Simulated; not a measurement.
**Geometry relaxation, with input and output: NbAs2 (part 3 of 3)**

NbAs2 (slab, 12 atoms in the cell); DFT PBEsol, scalar-relativistic, plane waves, PAW, no spin polarisation; cutoff 420 eV, 9×6×1 k-mesh, Gaussian smearing of 0.1 eV. The structure derives from an entry of the Crystallography Open Database. The input holds or restrains some coordinates. It belongs to a series of runs on one base structure; here: clean slab, lower half held.

Geometry of the input (Å; fractional positions):
```
3.3614  0.0000  0.0000
-1.6807  4.6666  0.0000
0.0000  0.0000  28.6760
As 0.3339  0.6679  0.2964
As 0.0747  0.1494  0.3098
Nb 0.4855  0.9710  0.3750
As 0.7696  0.5392  0.3956
As 0.0476  0.0953  0.4468
Nb 0.3317  0.6634  0.4674
As 0.7425  0.4851  0.5326
As 0.4833  0.9666  0.5460
Nb 0.8941  0.7882  0.6112
As 0.1782  0.3564  0.6318
As 0.4562  0.9125  0.6829
Nb 0.7403  0.4806  0.7036
```

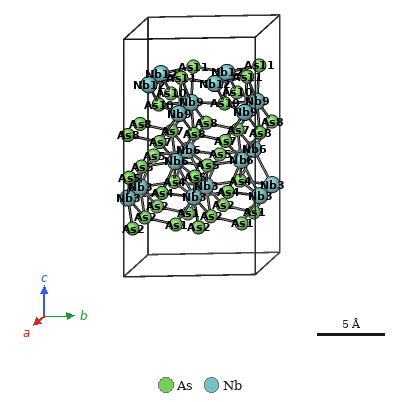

**Figure 1.** The geometry at step 8 of the log (ball-and-stick view of the 2 × 2 repeat of the cell, with the vacuum cut short, seen slightly off an axis; atoms are numbered from 1 in the order of the input).

The program's output, continued:
```
  k-point 1: bands = ["-50.5205", "-50.4445", "-50.1865", "-50.0108", "-31.3239", "-31.3172", "-31.3056", "-31.2914", "-31.2645", "-31.2605", "-31.2554", "-31.2421", "-31.1943", "-31.1861", "-31.1523", "-31.1503", "-31.1053", "-31.0696", "-31.0661", "-31.0601", "-31.0539", "-31.0073", "-30.9678", "-30.9676", "-30.9137", "-30.8931", "-30.7632", "-30.7448", "-30.7420", "-30.7372", "-30.7341", "-30.7116", "-30.7085", "-30.7008", "-30.6929", "-30.6922", "-30.6601", "-30.6562", "-30.6456", "-30.6246", "-30.6172", "-30.6104", "-30.6071", "-30.5925", "-26.8151", "-26.7195", "-26.6122", "-26.5500", "-26.4547", "-26.4484", "-26.4298", "-26.3729", "-26.2228", "-26.1690", "-26.0882", "-26.0442", "-9.4309", "-8.4239", "-7.8948", "-7.3349", "-6.2711", "-5.5572", "-4.9965", "-4.1175", "-1.2218", "-0.5839", "-0.4498", "0.2075", "0.5592", "1.2431", "1.3745", "1.6839", "2.0050", "2.0852", "2.2213", "2.5638", "2.6652", "2.9599", "3.0576", "3.2947", "3.3166", "3.5472", "3.8082", "3.8708", "4.3773", "4.4446", "4.7289", "5.2720", "5.6243", "5.6882", "6.2792", "6.4193", "6.6636", "7.0987", "7.3113", "7.4428", "7.5594", "7.8283", "8.1949", "8.4030", "8.4210", "8.7471", "9.0038", "9.0163"]
  k-point 2: bands = ["-50.5184", "-50.4463", "-50.1864", "-50.0107", "-31.3248", "-31.3171", "-31.3072", "-31.2941", "-31.2702", "-31.2597", "-31.2554", "-31.2414", "-31.1937", "-31.1862", "-31.1482", "-31.1469", "-31.1047", "-31.0702", "-31.0663", "-31.0601", "-31.0541", "-31.0074", "-30.9685", "-30.9670", "-30.9161", "-30.8969", "-30.7615", "-30.7441", "-30.7416", "-30.7372", "-30.7281", "-30.7113", "-30.7053", "-30.7023", "-30.6981", "-30.6915", "-30.6604", "-30.6560", "-30.6451", "-30.6240", "-30.6179", "-30.6105", "-30.6066", "-30.5925", "-26.8466", "-26.6986", "-26.6147", "-26.5564", "-26.4546", "-26.4411", "-26.4268", "-26.3802", "-26.2241", "-26.1711", "-26.0886", "-26.0451", "-8.9100", "-7.9057", "-7.5624", "-6.9489", "-6.6952", "-6.0687", "-5.7289", "-5.3373", "-1.5467", "-0.9075", "-0.4596", "0.5720", "0.9394", "1.5720", "1.6151", "1.9582", "2.2688", "2.5388", "2.6037", "2.6182", "2.9056", "2.9901", "3.1770", "3.4486", "3.6499", "3.7272", "3.8296", "4.0065", "4.4626", "4.6010", "4.6770", "5.1731", "5.4723", "5.4882", "5.7372", "6.2709", "6.7226", "6.8691", "6.9955", "7.1528", "7.5569", "7.7176", "7.9650", "8.2858", "8.2884", "8.7508", "8.8339", "8.9551"]
  k-point 27: bands = ["-50.5029", "-50.4313", "-50.1708", "-49.9953", "-31.3214", "-31.3211", "-31.3060", "-31.2900", "-31.2667", "-31.2645", "-31.2470", "-31.2414", "-31.1984", "-31.1809", "-31.1552", "-31.1429", "-31.1048", "-31.0702", "-31.0647", "-31.0630", "-31.0499", "-31.0071", "-30.9720", "-30.9621", "-30.9094", "-30.8953", "-30.7624", "-30.7465", "-30.7454", "-30.7299", "-30.7280", "-30.7156", "-30.7107", "-30.7019", "-30.6910", "-30.6897", "-30.6636", "-30.6471", "-30.6446", "-30.6287", "-30.6180", "-30.6134", "-30.6046", "-30.5884", "-26.8049", "-26.7567", "-26.7084", "-26.6188", "-26.5763", "-26.4603", "-26.4325", "-26.4043", "-26.3418", "-26.2725", "-26.1396", "-26.0540", "-7.6767", "-7.1459", "-6.7643", "-6.4749", "-5.4943", "-5.1902", "-4.9517", "-3.9431", "-1.7180", "-1.3214", "-0.7996", "-0.4413", "-0.1363", "0.1225", "0.4384", "0.9284", "1.1181", "1.2885", "1.4901", "1.7084", "1.9556", "2.0418", "2.1923", "2.3662", "2.4510", "3.0630", "3.2266", "3.4480", "4.1062", "4.1701", "4.4933", "4.9838", "5.8145", "5.9382", "6.2210", "6.4305", "6.6493", "6.8954", "7.1005", "7.4176", "7.6505", "7.8604", "8.0255", "8.2273", "8.3628", "8.7304", "8.9729", "9.1700"]
--- Relaxed structure (13 steps of the walk, 13 accepted, 0 SCFs on fresh bases) ---
  F+E_penalty+E_count = -56489.53220859 eV   max|allowed force component| = 1.451e-2 eV/Å
  atoms:
    - { symbol: As, position: [0.3339346666, 0.6678693332, 0.2964147575] }
    - { symbol: As, position: [0.07467529895000001, 0.1493505979, 0.3097806753] }
    - { symbol: Nb, position: [0.48550687435, 0.9710137487, 0.3749902282] }
    - { symbol: As, position: [0.7695803228, 0.5391606456, 0.395633243] }
    - { symbol: As, position: [0.047639608300000004, 0.09527921660000001, 0.4467522087] }
    - { symbol: Nb, position: [0.33171305675, 0.6634261135, 0.4673952236] }
    - { symbol: As, position: [0.7390745613995078, 0.4786142639086076, 0.531639518285195] }
    - { symbol: As, position: [0.47690151150935073, 0.9533595851266425, 0.546881553862162] }
    - { symbol: Nb, position: [0.8992989625407847, 0.7976477424510606, 0.614262427726551] }
    - { symbol: As, position: [0.17522879195650773, 0.34972101578246356, 0.6164704248244824] }
    - { symbol: As, position: [0.3469636314588268, 0.6927284653170741, 0.6940014167584667] }
    - { symbol: Nb, position: [0.6202537262396244, 0.2402714854030984, 0.6810846158990943] }
```

Trajectory as extended XYZ (Å, eV, eV/Å), 8 of the 13 frames kept, from step=1 to step=13:
```
12
Lattice="3.3614 0.0000 0.0000 -1.6807 4.6666 0.0000 0.0000 0.0000 28.6760" Properties=species:S:1:pos:R:3:forces:R:3 step=1 energy=-56488.84325
As    0.0000    3.1167    8.5000    0.0036   1.2976  -0.6724
As    0.0000    0.6970    8.8833    0.0089  -1.1102   0.5398
Nb    0.0000    4.5313   10.7532   -0.0050   0.0001   0.0749
As    1.6807    2.5160   11.3452   -0.0128  -0.2549  -0.1730
As    0.0000    0.4446   12.8111    0.0135   0.1472   0.0081
Nb    0.0000    3.0959   13.4030   -0.0041  -0.0589   0.1716
As    1.6807    2.2637   15.2730   -0.0043   0.0443  -0.0129
As    0.0000    4.5106   15.6563    0.0003  -0.0117  -0.1435
Nb    1.6807    3.6784   17.5262   -0.0013  -0.1573   0.7799
As    0.0000    1.6631   18.1182   -0.0003   0.1374   0.4336
As    0.0000    4.2583   19.5841    0.0078  -0.0363   0.4467
Nb    1.6807    2.2430   20.1760   -0.0062   0.0025  -1.4510
12
Lattice="3.3614 0.0000 0.0000 -1.6807 4.6666 0.0000 0.0000 0.0000 28.6760" Properties=species:S:1:pos:R:3:forces:R:3 step=3 energy=-56489.08760
As    0.0000    3.1167    8.5000    0.0028   1.3015  -0.6624
As    0.0000    0.6970    8.8833    0.0121  -1.1135   0.5264
Nb    0.0000    4.5313   10.7532   -0.0064  -0.0109   0.0628
As    1.6807    2.5160   11.3452   -0.0113  -0.2491  -0.1765
As    0.0000    0.4446   12.8111    0.0117   0.1254   0.0095
Nb    0.0000    3.0959   13.4030   -0.0079  -0.0361   0.2397
As    1.6796    2.2705   15.2840    0.0012   0.0476  -0.0595
As    0.0005    4.4989   15.6494    0.0003  -0.0683  -0.0051
Nb    1.6814    3.6682   17.5881   -0.0022  -0.1098  -0.2210
As    0.0014    1.6326   17.9922   -0.0034   0.1459  -0.0188
As    0.0014    4.1775   19.7444   -0.0030  -0.1429   0.3532
Nb    1.6813    2.1586   19.9134    0.0062   0.1104  -0.0490
12
Lattice="3.3614 0.0000 0.0000 -1.6807 4.6666 0.0000 0.0000 0.0000 28.6760" Properties=species:S:1:pos:R:3:forces:R:3 step=4 energy=-56489.10568
As    0.0000    3.1167    8.5000    0.0026   1.3095  -0.6648
As    0.0000    0.6970    8.8833    0.0133  -1.1246   0.5298
Nb    0.0000    4.5313   10.7532   -0.0057  -0.0128   0.0579
As    1.6807    2.5160   11.3452   -0.0115  -0.2415  -0.1796
As    0.0000    0.4446   12.8111    0.0112   0.1075   0.0010
Nb    0.0000    3.0959   13.4030   -0.0132  -0.0454   0.2248
As    1.6799    2.2685   15.2802   -0.0060   0.0276   0.0578
As   -0.0022    4.4914   15.6493    0.0091  -0.0495   0.1119
Nb    1.6787    3.6567   17.5928   -0.0018   0.1086   0.2256
As   -0.0010    1.6286   18.0222   -0.0014   0.0640  -0.0933
As   -0.0008    4.1726   19.9443   -0.0059  -0.2383  -0.1359
Nb    1.6794    2.1644   19.9263    0.0094   0.0949  -0.1349
12
Lattice="3.3614 0.0000 0.0000 -1.6807 4.6666 0.0000 0.0000 0.0000 28.6760" Properties=species:S:1:pos:R:3:forces:R:3 step=6 energy=-56489.19249
As    0.0000    3.1167    8.5000    0.0088   1.3257  -0.6502
As    0.0000    0.6970    8.8833    0.0024  -1.1417   0.5433
Nb    0.0000    4.5313   10.7532    0.0020  -0.0208   0.0404
As    1.6807    2.5160   11.3452   -0.0134  -0.2259  -0.1699
As    0.0000    0.4446   12.8111    0.0088   0.1066   0.0396
Nb    0.0000    3.0959   13.4030   -0.0070   0.0374   0.2465
As    1.6799    2.2876   15.2878    0.0045   0.0349  -0.1060
As    0.0015    4.4956   15.6562   -0.0071  -0.0553   0.0791
Nb    1.6807    3.7138   17.6049    0.0005   0.3504  -0.2299
As    0.0009    1.6841   17.8137   -0.0042   0.0035   0.2442
As    0.0001    3.8649   19.9416    0.0007   0.2427   0.1541
Nb    1.6826    1.8683   19.7838    0.0040  -0.6578  -0.1906
12
Lattice="3.3614 0.0000 0.0000 -1.6807 4.6666 0.0000 0.0000 0.0000 28.6760" Properties=species:S:1:pos:R:3:forces:R:3 step=8 energy=-56489.42109
As    0.0000    3.1167    8.5000    0.0057   1.3247  -0.6587
As    0.0000    0.6970    8.8833    0.0072  -1.1436   0.5949
Nb    0.0000    4.5313   10.7532   -0.0039  -0.0051   0.0066
As    1.6807    2.5160   11.3452   -0.0108  -0.2515  -0.1587
As    0.0000    0.4446   12.8111    0.0118   0.1332   0.0517
Nb    0.0000    3.0959   13.4030   -0.0069   0.2058   0.2604
As    1.6796    2.3234   15.2881    0.0014  -0.1237  -0.1594
As    0.0012    4.5204   15.6566   -0.0089   0.1752   0.1416
Nb    1.6820    3.8413   17.6138    0.0130   0.3050   0.0829
As    0.0017    1.7900   17.7304    0.0057  -0.3966   0.3258
As    0.0002    3.5392   19.9470    0.0208   0.2877   0.1098
Nb    1.6838    1.4896   19.6846   -0.0351  -0.5108  -0.5951
12
Lattice="3.3614 0.0000 0.0000 -1.6807 4.6666 0.0000 0.0000 0.0000 28.6760" Properties=species:S:1:pos:R:3:forces:R:3 step=10 energy=-56489.52832
As    0.0000    3.1167    8.5000    0.0017   1.3196  -0.6659
As    0.0000    0.6970    8.8833    0.0114  -1.1475   0.6092
Nb    0.0000    4.5313   10.7532   -0.0026  -0.0020  -0.0166
As    1.6807    2.5160   11.3452   -0.0118  -0.2346  -0.1725
As    0.0000    0.4446   12.8111    0.0134   0.1163   0.0121
Nb    0.0000    3.0959   13.4030   -0.0134  -0.0287   0.1815
As    1.6796    2.2465   15.2443    0.0004  -0.0550  -0.0185
As    0.0002    4.4610   15.6761    0.0009  -0.0498   0.0118
Nb    1.6824    3.7064   17.5990   -0.0009   0.2307   0.1081
As    0.0007    1.6290   17.6736    0.0029  -0.1553   0.0898
As    0.0014    3.2306   19.9040    0.0056   0.0510  -0.0471
Nb    1.6808    1.1270   19.5377   -0.0076  -0.0451  -0.0923
12
Lattice="3.3614 0.0000 0.0000 -1.6807 4.6666 0.0000 0.0000 0.0000 28.6760" Properties=species:S:1:pos:R:3:forces:R:3 step=11 energy=-56489.53091
As    0.0000    3.1167    8.5000    0.0011   1.3172  -0.6658
As    0.0000    0.6970    8.8833    0.0121  -1.1448   0.6106
Nb    0.0000    4.5313   10.7532   -0.0028   0.0021  -0.0165
As    1.6807    2.5160   11.3452   -0.0119  -0.2366  -0.1702
As    0.0000    0.4446   12.8111    0.0135   0.1243   0.0134
Nb    0.0000    3.0959   13.4030   -0.0130  -0.0324   0.2528
As    1.6797    2.2376   15.2435   -0.0011  -0.0047   0.0318
As    0.0000    4.4550   15.6860    0.0033  -0.0006  -0.0359
Nb    1.6825    3.7326   17.6173   -0.0037  -0.0418  -0.0222
As    0.0006    1.6412   17.6861   -0.0010  -0.0081  -0.1031
As    0.0025    3.2363   19.8968   -0.0031  -0.0470   0.0502
Nb    1.6797    1.1171   19.5259    0.0068   0.0724   0.0552
12
Lattice="3.3614 0.0000 0.0000 -1.6807 4.6666 0.0000 0.0000 0.0000 28.6760" Properties=species:S:1:pos:R:3:forces:R:3 step=13 energy=-56489.53221
As    0.0000    3.1167    8.5000    0.0013   1.3183  -0.6657
As    0.0000    0.6970    8.8833    0.0118  -1.1463   0.6092
Nb    0.0000    4.5313   10.7532   -0.0028  -0.0002  -0.0156
As    1.6807    2.5160   11.3452   -0.0120  -0.2327  -0.1707
As    0.0000    0.4446   12.8111    0.0136   0.1192   0.0136
Nb    0.0000    3.0959   13.4030   -0.0113  -0.0627   0.2402
As    1.6799    2.2335   15.2453   -0.0008  -0.0021  -0.0117
As    0.0007    4.4489   15.6824   -0.0020   0.0057   0.0037
Nb    1.6823    3.7223   17.6146    0.0044   0.0073  -0.0035
As    0.0012    1.6320   17.6779   -0.0003  -0.0145   0.0046
As    0.0020    3.2327   19.9012    0.0017  -0.0017   0.0043
Nb    1.6811    1.1212   19.5308   -0.0036   0.0097  -0.0086
```

Key numbers:

- outcome: converged under the restraints of the input
- electrons treated: 172
- free energy: −56489.5322 eV
- work function, top face: 4.03 eV
- work function, bottom face: 5.43 eV
- Fermi energy: 4.570 eV
- gap on the k-point mesh: none (metallic)
- final volume: 449.82 Å³
- work function (upper face): 4.03 eV
- largest force (length of the vector) at the end, held atoms and coordinates included: 1.477 eV/Å
- hardware: 4 threads of AMD EPYC (Zen 5), 32 GiB of memory available, shared host
- wall time: 3.1 min (CPU time 12 min)
- peak memory: 2 GiB

Remarks:

Warnings of the run: the k-point mesh lowers the symmetry that the run can use; the exchange-correlation potential is rough where the density is thin.
